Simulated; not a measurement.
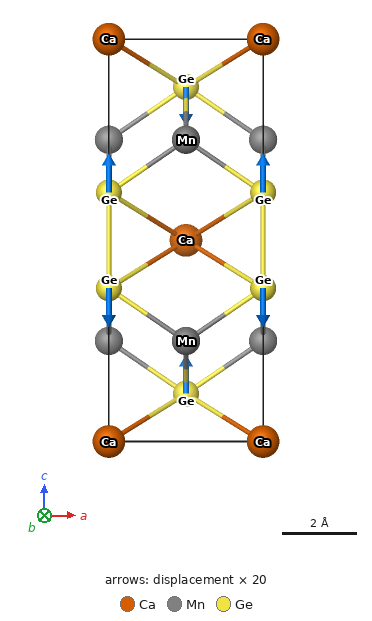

A relaxation of solid CaMn2Ge2 (set up in I4/mmm). The starting structure is drawn; blue arrows show the displacements (the part carried along by the change of the cell is left out), magnified 20 times.

Style: ball-and-stick. Shown: the conventional cell (2 times the calculation's cell), along the b axis. Lengths and directions refer to the drawn axes.

Case: ferromagnetic.

These are results of an electronic-structure code, DFT PBE, scalar-relativistic, plane waves, PAW, not measurements. Set-up: plane-wave cutoff 420 eV; k-point mesh 12 × 12 × 12; occupations gaussian; smearing width 0.1 eV; collinear spin; cell and atoms relaxed; force threshold 0.01 eV/Å; at most 60 steps.

**Which element moves most?**

Germanium: up to 0.053 Å, against 0.000 Å for calcium.

**What did the optimiser do to the structure, and how much energy did it gain?**

Over 4 accepted moves (5 points after the start) the energy falls by 0.250 eV per cell of the calculation. Largest force component: 0.83 eV/Å at the start, under 0.0001 eV/Å at the end. Pressure: −5.77 GPa at the start and 0.00 GPa at the end. The SCF was repeated once at an unchanged geometry on a basis and grid sized afresh for the cell, which shifted the energy by 1.5 meV per cell of the calculation at most. The largest moves relative to the cell, 0.053 Å, are those of Ge atoms. Ca and Mn stay in place. The volume changes by −7.3 %, with a = b 4.170 → 3.996 Å (−4.2 %), c 10.880 → 10.983 Å (+0.9 %). Among the contacts that change: Ge–Ge 2.589 → 2.720 Å, Ge–Mn 2.526 → 2.432 Å, Ca–Ge 3.220 → 3.136 Å. The space group stays I4/mmm (No. 139).

Time and hardware: the PBE cell relaxation behind this (5 atoms in its input) took 8.1 min on one thread of Arm Neoverse V2, with a peak memory of 1.1 GiB. Command: `dft run input.yaml --threads 1 --pin off --max-ram 2560MiB --backend cpu --events-out ev --progress --plain --runs-dir out`. The host was shared with other jobs. The program was a development build.
